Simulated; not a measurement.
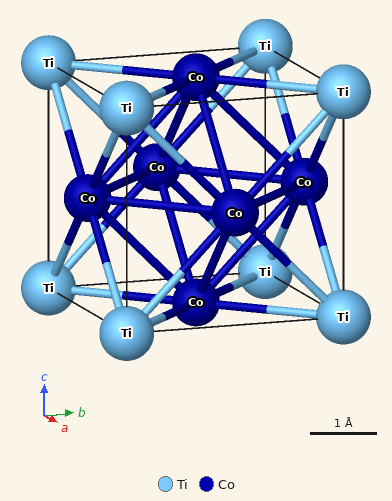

Lattice vibrations of a crystal of TiCo₃, space group Pm-3m (No. 221), at the zone centre. The picture is a ball-and-stick view of the cell of the calculation, seen slightly off an axis.

Method: DFT LDA, scalar-relativistic, plane waves, PAW.

The input:
```yaml
crystal:
  lattice:
    - [3.4942213289, 0.0, 0.0]
    - [0.0, 3.4942213289, 0.0]
    - [0.0, 0.0, 3.4942213289]
  atoms:
    - { symbol: Ti, position: [0.0, 0.0, 0.0] }
    - { symbol: Co, position: [0.0, 0.5, 0.5] }
    - { symbol: Co, position: [0.5, 0.0, 0.5] }
    - { symbol: Co, position: [0.5, 0.5, 0.0] }
basis:
  ecutwfc: 420
kpoints:
  mp_grid: { grid: [12, 12, 12] }
hamiltonian:
  xc: lda
scf:
  occupations: { method: fermi_dirac, width: 0.15 }
output:
  eigenvalues: true
phonons:
  method: dfpt
  eigenvectors: true
```

Run as
```bash
dft run input.yaml --threads 2 --pin off --max-ram 6144MiB --backend cpu --events-out ev --progress --plain --runs-dir out
```

The frequencies depend somewhat on the k-mesh and the smearing.

### List the optical modes.

The calculation's cell holds 4 atoms, so there are 9 optical modes, in 3 levels. The optical modes span 2T₁u + T₂u. No level is unstable.

```tsv
level	symmetry	frequency (cm⁻¹)	activity
1	T₁u	205	infrared-active
2	T₂u	230	silent
3	T₁u	298	infrared-active
```

In this calculation the crystal has no gap, so free carriers would screen its infrared response.

The modes drawn as arrows (one member of each degenerate set):

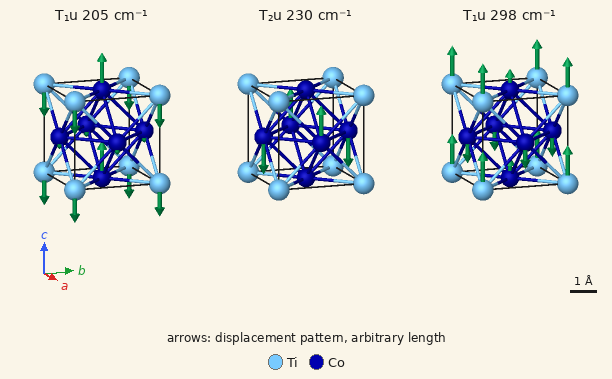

Limits of the set-up: an element that often carries a moment was run without spin polarisation.

A run of the LDA phonon calculation behind this took 2.4 min (wall time) on 2 threads of Arm Neoverse V1, with a peak memory of 2.1 GiB. The host was shared with other jobs. The program was a development build.
